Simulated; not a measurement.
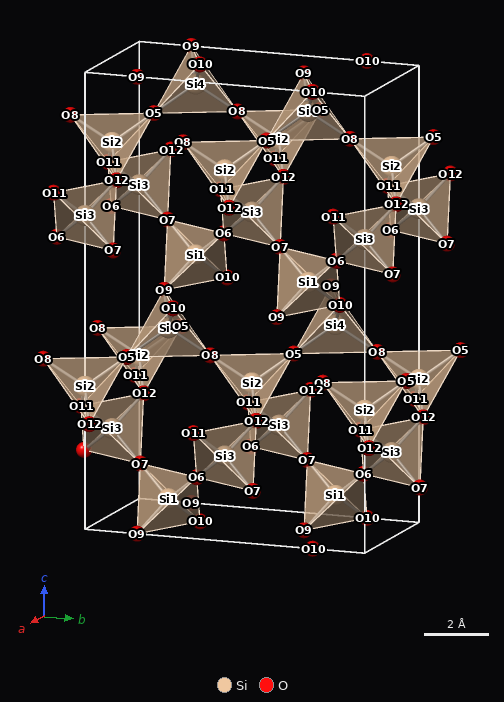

Fig. 1: The input geometry of the first run (polyhedral view of the cell 4 times as large as that of the calculation, set on its symmetry axes, seen slightly off an axis; polyhedra are completed across the faces of the cell; atoms are numbered from 1 in the order of the input). An atom can appear more than once, as a periodic image.

# From SiO2 to ZrO2

System: SiO2 (Fddd, 12 atoms in the cell).
Method of the first run: DFT r2SCAN, scalar-relativistic, plane waves, PAW, no spin polarisation.
System of the second run: ZrO2 (Fddd, 12 atoms in the cell).

On the first run: The structure derives from a Materials Project entry. On the second run: The structure was made by swapping elements on the sites of another compound; it need not be a known phase. It belongs to a series of runs on one base structure; here: band edges sought over the zone. Text and figures count atoms from 1; the logs count them from 0 in places.

### Input, the first run
```yaml
crystal:
  lattice:
    - [0.0, 4.7167919206, 7.3656044959]
    - [2.3571954408, 0.0, 7.3656044959]
    - [2.3571954408, 4.7167919206, 0.0]
  atoms:
    - { symbol: Si, position: [0.5631505052, 0.5631505052, 0.9368494948] }
    - { symbol: Si, position: [0.3131505052, 0.3131505052, 0.6868494948] }
    - { symbol: Si, position: [0.6868494948, 0.6868494948, 0.3131505052] }
    - { symbol: Si, position: [0.9368494948, 0.9368494948, 0.5631505052] }
    - { symbol: O, position: [0.625, 0.125, 0.625] }
    - { symbol: O, position: [0.625, 0.625, 0.125] }
    - { symbol: O, position: [0.625, 0.625, 0.625] }
    - { symbol: O, position: [0.125, 0.625, 0.625] }
    - { symbol: O, position: [0.1862214364, 0.8137785636, 0.1862214364] }
    - { symbol: O, position: [0.8137785636, 0.1862214364, 0.8137785636] }
    - { symbol: O, position: [0.4362214364, 0.0637785636, 0.4362214364] }
    - { symbol: O, position: [0.0637785636, 0.4362214364, 0.0637785636] }
basis:
  ecutwfc: 500
kpoints:
  mp_grid: { grid: [6, 6, 6] }
  band_path: { path: [VBM, CBM], npoints: 2 }
hamiltonian:
  xc: r2scan
scf:
  occupations: { method: gaussian, width: 0.02 }
output:
  forces: true
  stress: true
  eigenvalues: true
checkpoint:
  read: start.run
  write: ck
  compress: false
  write_wavefunctions: false
  write_every: 100000
```

Command:
```bash
dft run input.yaml --threads 2 --pin off --max-ram 5120MiB --backend cpu --events-out ev --progress --plain --runs-dir out
```

Hardware: 2 threads of Intel Xeon (Granite Rapids), 192 GiB of memory available, shared host.

### Output, shortened to warnings, some set-up lines, iterations and results (the first run)
```
Basis set: ecut = 500 eV, 4155 PW (Γ), exchange–correlation on 256×240×160 points (64 copies of the dense FFT grid, shifted against one another)
Symmetry: 8 space group operations
k-points: 46 of 216
Initial density: read from a saved state, or passed on in memory by an earlier SCF of this step, an earlier step, the calling program or the single point that the run made first
[...]
SCF iter   1: F=—  HF=-7120.210159 eV  |F-HF|=—  |Δ(HF+E_count)|=         —  Δρ=1.86e-6  dr2=3.02e-9  dr2_τ=5.85e-10  ethr=2.01e-7  ⟨swp⟩=4.4  Hψ=16384  notcnv=0
SCF iter   2: F=—  HF=-7120.210217 eV  |F-HF|=—  |Δ(HF+E_count)|=   5.84e-5  Δρ=1.37e-6  dr2=1.87e-9  dr2_τ=6.46e-10  ethr=4.72e-12  ⟨swp⟩=8.8  Hψ=9912  notcnv=0
SCF iter   3: F=-7120.210217 eV  HF=-7120.210217 eV  |F-HF|=3.28e-10  |Δ(HF+E_count)|=  4.67e-10  Δρ=6.53e-7  dr2=3.95e-10  dr2_τ=7.62e-11  ethr=2.92e-12  ⟨swp⟩=1.0  Hψ=5523  …
SCF 1 converged in 3 iterations: F = -7120.210217 eV  dr2 = 3.95e-10
NSCF: frozen V_eff on 46 k-points
NSCF: frozen V_eff on 46 k-points
NSCF: frozen V_eff on 46 k-points
NSCF: frozen V_eff on 4 k-points
NSCF: frozen V_eff on 12 k-points
NSCF: frozen V_eff on 6 k-points
NSCF: frozen V_eff on 4 k-points
NSCF: frozen V_eff on 4 k-points
NSCF: frozen V_eff on 3 k-points
SCF converged after 3 iterations
Free energy (F): -7120.210217 eV
Harris-Foulkes:  -7120.210217 eV  (|F-HF|=3.28e-10)
Internal energy: -7120.210217 eV  (E = F + TS)
E sigma→0 (E₀):  -7120.210217 eV
Fermi energy:    4.548315 eV
--- Per-component energies (eV) ---
  E_band       = -372.493544
  E_kinetic    = 1621.071532
  E_local      = -4269.655285  (includes V_loc(G=0)·N_el)
  E_nonlocal   = 471.982844
  E_hartree    = 1557.571906
  E_xc         = -800.050748
  E_vxc        = -1059.151226  (∫ρ·V_xc dr)
  E_paw        = -3367.955499  (= ΣΔE_a)
  E_vpaw       = -318.672431  (= ΣTr[D̂ρ^β])
  E_aug_tail   = 0.008241  (compensation charges beyond the density's cutoff)
  E_vtau       = 66.780063  (kinetic-family band-sum trace: ∫τ·v_τ [+ j·A + Jᵃ·Aᵃ] dr)
  E_ewald      = -2332.621948
  E_core_change = -0.561259  (= ΣΔE_core)
  E_smearing   = -0.000000  (= −TS)
  E_closure    = -0.000000  (closes the sum)
  Σ components = -7120.210217   (vs F -7120.210217, Δ=0.00e0)
--- Forces (eV/Å), atoms counted from 1 ---
  atom   1  Si     0.00000000    -0.00000000    -0.00043364
  atom   2  Si    -0.00000000     0.00000000    -0.00043364
  atom   3  Si     0.00000000    -0.00000000     0.00043364
  atom   4  Si     0.00000000     0.00000000     0.00043364
  atom   5  O      0.00000000    -0.00000000     0.00000000
  atom   6  O      0.00000000     0.00000000    -0.00000000
  atom   7  O      0.00000000    -0.00000000     0.00000000
  atom   8  O      0.00000000    -0.00000000     0.00000000
  atom   9  O      0.00000000    -0.00003524     0.00000000
  atom  10  O      0.00000000     0.00003524    -0.00000000
  atom  11  O      0.00000000    -0.00003524    -0.00000000
  atom  12  O      0.00000000     0.00003524     0.00000000
  max |Σ_I F_I| component: 8.67e-19 eV/Å
--- Stress (GPa, compression-positive) ---
        0.006206       0.000000       0.000000
        0.000000       0.002904       0.000000
        0.000000       0.000000       0.004358
  P = ⅓ Tr σ = 0.0045 GPa (0.045 kbar)
```

For the second run the input was changed thus:
```diff
-    - [0.0, 4.7167919206, 7.3656044959]
-    - [2.3571954408, 0.0, 7.3656044959]
-    - [2.3571954408, 4.7167919206, 0.0]
+    - [0.0, 5.8184484348, 9.0303291722]
+    - [2.9052558089, 0.0, 9.0303291722]
+    - [2.9052558089, 5.8184484348, 0.0]
-    - { symbol: Si, position: [0.5631505052, 0.5631505052, 0.9368494948] }
-    - { symbol: Si, position: [0.3131505052, 0.3131505052, 0.6868494948] }
-    - { symbol: Si, position: [0.6868494948, 0.6868494948, 0.3131505052] }
-    - { symbol: Si, position: [0.9368494948, 0.9368494948, 0.5631505052] }
+    - { symbol: Zr, position: [0.5642521598, 0.5642521598, 0.9357478402] }
+    - { symbol: Zr, position: [0.3142521598, 0.3142521598, 0.6857478402] }
+    - { symbol: Zr, position: [0.6857478402, 0.6857478402, 0.3142521598] }
+    - { symbol: Zr, position: [0.9357478402, 0.9357478402, 0.5642521598] }
-    - { symbol: O, position: [0.1862214364, 0.8137785636, 0.1862214364] }
-    - { symbol: O, position: [0.8137785636, 0.1862214364, 0.8137785636] }
-    - { symbol: O, position: [0.4362214364, 0.0637785636, 0.4362214364] }
-    - { symbol: O, position: [0.0637785636, 0.4362214364, 0.0637785636] }
+    - { symbol: O, position: [0.1967110823, 0.8032889177, 0.1967110823] }
+    - { symbol: O, position: [0.8032889177, 0.1967110823, 0.8032889177] }
+    - { symbol: O, position: [0.4467110823, 0.0532889177, 0.4467110823] }
+    - { symbol: O, position: [0.0532889177, 0.4467110823, 0.0532889177] }
```

How does the second run compare with the first run?

The total energies belong to different systems, so their difference says nothing on which is more stable or more accurate. The gap on the mesh goes from 6.40 to 5.14 eV. The volume per atom goes from 13.65 to 25.44 Å³. The plane waves at Γ go from 4155 to 7755. On the same kind of shared host the second run took about 2.4 times as long.

### Output, shortened to warnings, some set-up lines, iterations and results (the second run)
```
Basis set: ecut = 500 eV, 7755 PW (Γ), exchange–correlation on 320×288×192 points (64 copies of the dense FFT grid, shifted against one another)
Symmetry: 8 space group operations
k-points: 46 of 216
Initial density: read from a saved state, or passed on in memory by an earlier SCF of this step, an earlier step, the calling program or the single point that the run made first
[...]
SCF iter   1: F=—  HF=-21348.009277 eV  |F-HF|=—  |Δ(HF+E_count)|=         —  Δρ=6.67e-7  dr2=6.58e-10  dr2_τ=1.46e-10  ethr=4.90e-8  ⟨swp⟩=4.0  Hψ=19160  notcnv=0
SCF iter   2: F=-21348.009277 eV  HF=-21348.009277 eV  |F-HF|=1.60e-9  |Δ(HF+E_count)|=  6.26e-10  Δρ=6.15e-7  dr2=9.33e-10  dr2_τ=1.88e-10  ethr=1.00e-12  ⟨swp⟩=8.7  …
SCF 1 converged in 2 iterations: F = -21348.009277 eV  dr2 = 9.33e-10
NSCF: frozen V_eff on 46 k-points
NSCF: frozen V_eff on 46 k-points
NSCF: frozen V_eff on 39 k-points
NSCF: frozen V_eff on 11 k-points
NSCF: frozen V_eff on 8 k-points
NSCF: frozen V_eff on 5 k-points
NSCF: frozen V_eff on 4 k-points
NSCF: frozen V_eff on 3 k-points
SCF converged after 2 iterations
Free energy (F): -21348.009277 eV
Harris-Foulkes:  -21348.009277 eV  (|F-HF|=1.60e-9)
Internal energy: -21348.009277 eV  (E = F + TS)
E sigma→0 (E₀):  -21348.009277 eV
Fermi energy:    2.903600 eV
--- Per-component energies (eV) ---
  E_band       = -1278.474522
  E_kinetic    = 2744.542566
  E_local      = -10255.802838  (includes V_loc(G=0)·N_el)
  E_nonlocal   = 683.594549
  E_hartree    = 3875.233606
  E_xc         = -1211.674684
  E_vxc        = -1697.644463  (∫ρ·V_xc dr)
  E_paw        = -13159.480000  (= ΣΔE_a)
  E_vpaw       = -612.700714  (= ΣTr[D̂ρ^β])
  E_aug_tail   = 0.008159  (compensation charges beyond the density's cutoff)
  E_vtau       = 109.059127  (kinetic-family band-sum trace: ∫τ·v_τ [+ j·A + Jᵃ·Aᵃ] dr)
  E_ewald      = -4023.516141
  E_core_change = -0.914494  (= ΣΔE_core)
  E_smearing   = -0.000000  (= −TS)
  E_closure    = 0.000000  (closes the sum)
  Σ components = -21348.009277   (vs F -21348.009277, Δ=0.00e0)
--- Forces (eV/Å), atoms counted from 1 ---
  atom   1  Zr     0.00000000     0.00000000     0.00085252
  atom   2  Zr     0.00000000     0.00000000     0.00085252
  atom   3  Zr     0.00000000     0.00000000    -0.00085252
  atom   4  Zr     0.00000000     0.00000000    -0.00085252
  atom   5  O     -0.00000000     0.00000000     0.00000000
  atom   6  O      0.00000000     0.00000000     0.00000000
  atom   7  O      0.00000000     0.00000000     0.00000000
  atom   8  O      0.00000000     0.00000000     0.00000000
  atom   9  O      0.00000000     0.00011752     0.00000000
  atom  10  O      0.00000000    -0.00011752    -0.00000000
  atom  11  O      0.00000000     0.00011752     0.00000000
  atom  12  O      0.00000000    -0.00011752     0.00000000
  max |Σ_I F_I| component: 8.13e-20 eV/Å
--- Stress (GPa, compression-positive) ---
       -0.002761       0.000000       0.000000
        0.000000       0.007385       0.000000
        0.000000       0.000000      -0.010777
  P = ⅓ Tr σ = -0.0021 GPa (-0.021 kbar)
```

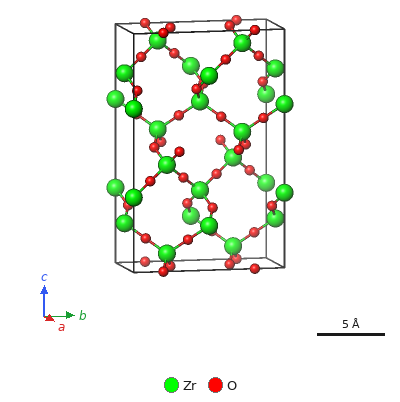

Fig. 2: The input structure of the second run (ball-and-stick view of the cell 4 times as large as that of the calculation, set on its symmetry axes, seen slightly off an axis). An atom can appear more than once, as a periodic image.

### The two runs side by side

| quantity | the first run | the second run |
| --- | --- | --- |
| outcome | converged | converged |
| free energy per atom (eV) | −593.3509 | −1779.0008 |
| gap on the mesh (eV) | 6.40 | 5.14 |
| pressure (GPa) | 0.00 | 0.00 |
| volume per atom (Å³) | 13.65 | 25.44 |
| largest force (eV/Å) | 0.000 | 0.001 |
| irreducible k-points | 46 | 46 |
| plane waves at Γ | 4155 | 7755 |
| wall time (shared host) | 24 s | 57 s |
